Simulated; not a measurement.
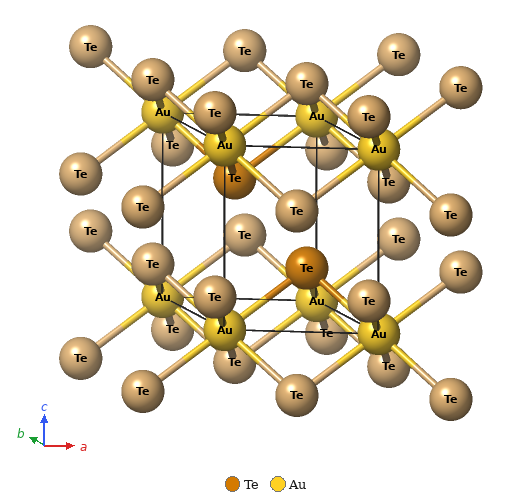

Crystal structure, ball-and-stick style, seen slightly off an axis. Lines trace the edges of the conventional unit cell. Outside the box, the atoms bonded to those within are drawn, in fainter colours. Cell: a = 4.16 Å, b = 4.16 Å, c = 5.08 Å, α = 90.00°, β = 90.00°, γ = 120.00°.

It goes back to a structure as deposited in the Crystallography Open Database. Earlier steps of the study may have refined or changed the cell and positions. A calculation with the program used it as input.

### Characterise what is shown.

The compound is Te$_{2}$Au. Its lattice is primitive hexagonal, its space group P-3m1 (No. 164). In terms of structure types, this is cadmium iodide (CdI₂, 1T) type. In the cell are 2 Te, 1 Au, which makes 1 formula unit. The neighbours of Te are three Au in a trigonal pyramidal arrangement at about 2.8 Å. Au is coordinated by six Te in a distorted octahedral arrangement at about 2.8 Å. The contacts within bonding distance build Te2Au layers parallel to (001).

Computed with DFT PBEsol, scalar-relativistic, plane waves, PAW. Settings: 420 eV cutoff, a 12×12×8 sampling of the Brillouin zone, Gaussian smearing of 0.1 eV, no spin polarisation.

### Classify it as metallic or gapped, with the value.

No gap: in this calculation bands cross the Fermi level.

### How charged are the atoms, by the Bader scheme?

Te +0.18 e; Au -0.36 e.

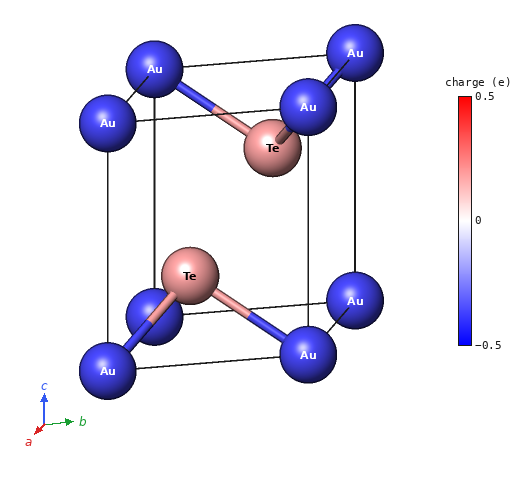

The atoms coloured by those charges. The run's cell of 3 atoms is drawn.

### Can this geometry be taken as optimised?

Yes. All forces vanish to within 0.01 eV/Å. The pressure is 0.0 GPa, close to zero.

Cost: a run of the PBEsol single point behind this (3 atoms in its input) took 2.9 min of wall time on one thread of AMD EPYC (Zen 3), with a peak memory of 0.8 GiB. The command was `dft run input.yaml --threads 1 --pin off --max-ram 2560MiB --backend cpu --events-out ev --progress --plain --runs-dir out`. The host was shared with other jobs. The program was a development build.
